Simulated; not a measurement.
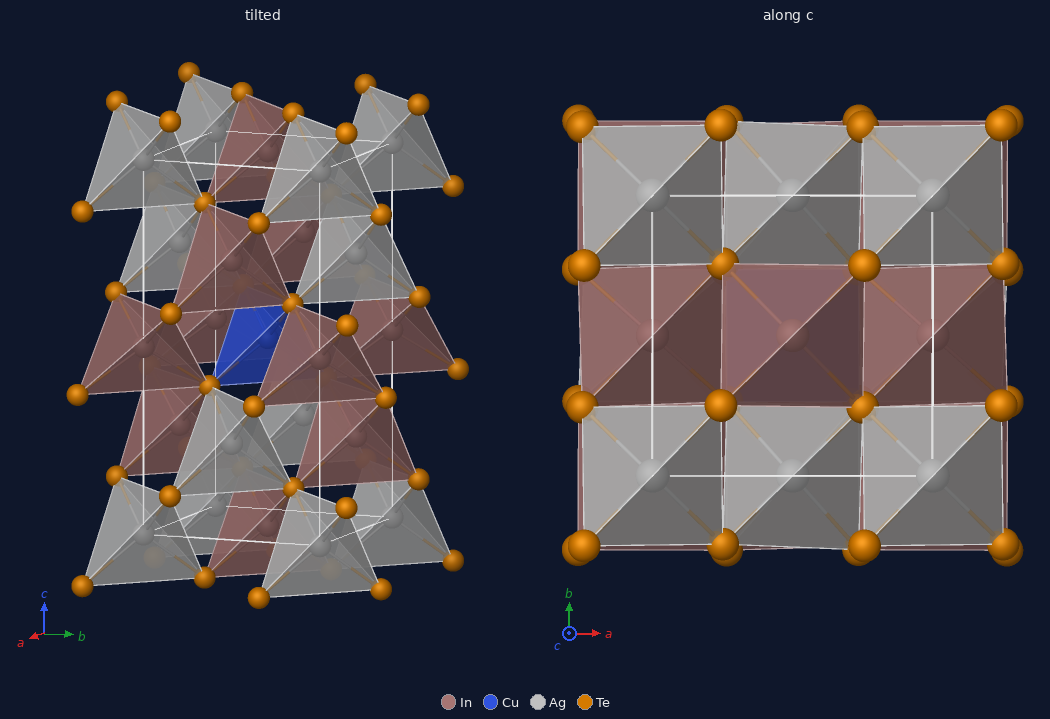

The crystal in a polyhedral representation, seen slightly off an axis and along the c axis. Atoms at the boundary of the conventional unit cell (the box) are drawn once for each face, edge or corner they touch. Some neighbours outside the box are added.

In$_{4}$CuAg$_{3}$Te$_{8}$, space group P-4 (No. 81), a = 6.430 Å, b = 6.430 Å, c = 12.811 Å, α = 90.00°, β = 90.00°, γ = 90.00°. The structure was taken from a structure listed in the Materials Project. Earlier steps of the study may have refined or changed the cell and positions. It was run through an electronic-structure code as a DFT input.

This one geometry was computed with an electronic-structure code (DFT, plane waves, PAW) at three levels of theory: HSE06, r2SCAN and PBE. It was relaxed beforehand with r2SCAN.

Question: How does the band gap change with the level of theory?

Answer: PBE: a gap of 0.10 eV, direct; r2SCAN: a gap of 0.48 eV, direct; HSE06: a gap of 0.94 eV, direct.

Question: Collect the results in a table.

Answer:
| level | cutoff (eV) | k-mesh of the run's cell | gap (eV) | pressure (GPa) |
| --- | --- | --- | --- | --- |
| HSE06 | 420 | 2×2×2 | 0.94 | 0.2 |
| r2SCAN | 500 | 4×4×2 | 0.48 | 0.0 |
| PBE | 420 | 4×4×2 | 0.10 | 1.2 |

Gaps are taken on the k-mesh or band path of each run.

Wall-clock times with 16 atoms in the input: r2SCAN single point, 8.5 s; PBE band structure, 9.5 s; HSE06 single point, 94 s. They ran on one NVIDIA H100 GPU, with 2 threads of AMD EPYC 7R13 (Zen 3). The times give a sense of scale, and aren't a controlled comparison. The hosts were shared, and the program was a development build.
